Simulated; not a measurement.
System: Ga3Sb.

Input file:

```
crystal:
  lattice:
    - [-2.158799, 2.158799, 4.760484]
    - [2.158799, -2.158799, 4.760484]
    - [2.158799, 2.158799, -4.760484]
  atoms:
    - { symbol: Ga, position: [0.75, 0.25, 0.5] }
    - { symbol: Ga, position: [0.25, 0.75, 0.5] }
    - { symbol: Ga, position: [0.5, 0.5, 0.0] }
    - { symbol: Sb, position: [0.0, 0.0, 0.0] }
basis:
  ecutwfc: 520
kpoints:
  mp_grid: { grid: [14, 14, 14] }
hamiltonian:
  xc: pbesol
scf:
  occupations: { method: gaussian, width: 0.1 }
output:
  forces: true
  stress: true
  eigenvalues: true
  write_density: true
  write_potential: true
  elf: true
  volumetric_format: npy
```

Run with:

```sh
dft run input.yaml --threads 1 --pin off --max-ram 2560MiB --backend cpu --events-out ev --progress --plain --runs-dir out
```

Below, planes, directions and counts refer to the conventional cell (a = 4.32 Å, b = 4.32 Å, c = 9.52 Å, α = 90.00°, β = 90.00°, γ = 90.00°).

Space group I4/mmm; a cell that goes back to a database of computed crystals (as listed there, or changed since), not necessarily the ambient phase; computed pressure about −3 GPa in this cell.

Method: DFT PBEsol, scalar-relativistic, plane waves, PAW.

What can the converged valence pseudo-density and electron localisation function tell about the bonding?

Answer. Ga–Sb (3.21 Å): the density is about 0.16 e/Å³ at the midpoint; the ELF is about 0.35 at the midpoint.

Does the calculation make it a metal, or give it a gap?

Answer. It is gapless in this calculation (a metal or semimetal).

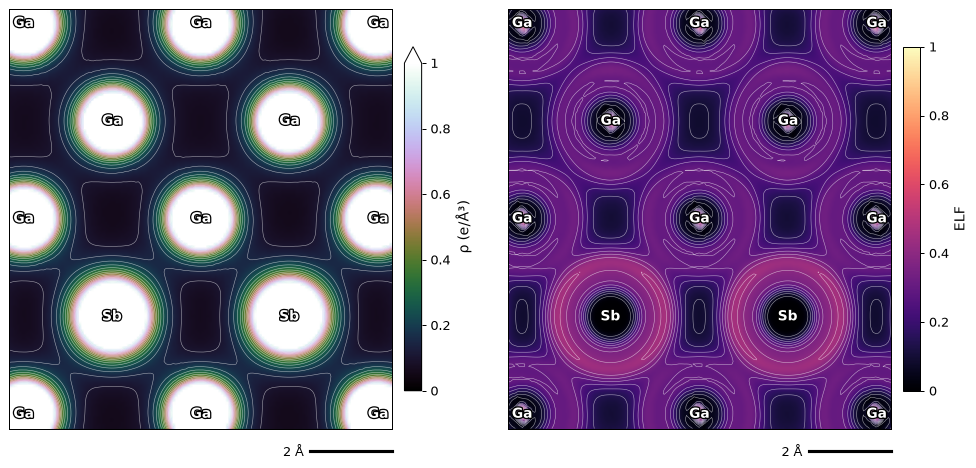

Computed valence pseudo-density and electron localisation function on the (100) plane of the conventional cell, in this order. 

In a PAW calculation such maps are meaningful between the atoms, not at the nuclei.

The PBEsol single point behind this (4 atoms in its input) took 2.2 min on one thread of Intel Xeon at 2.5 GHz (Skylake/Cascade Lake), with a peak memory of 0.91 GiB. The host was shared, and the program was a development build.
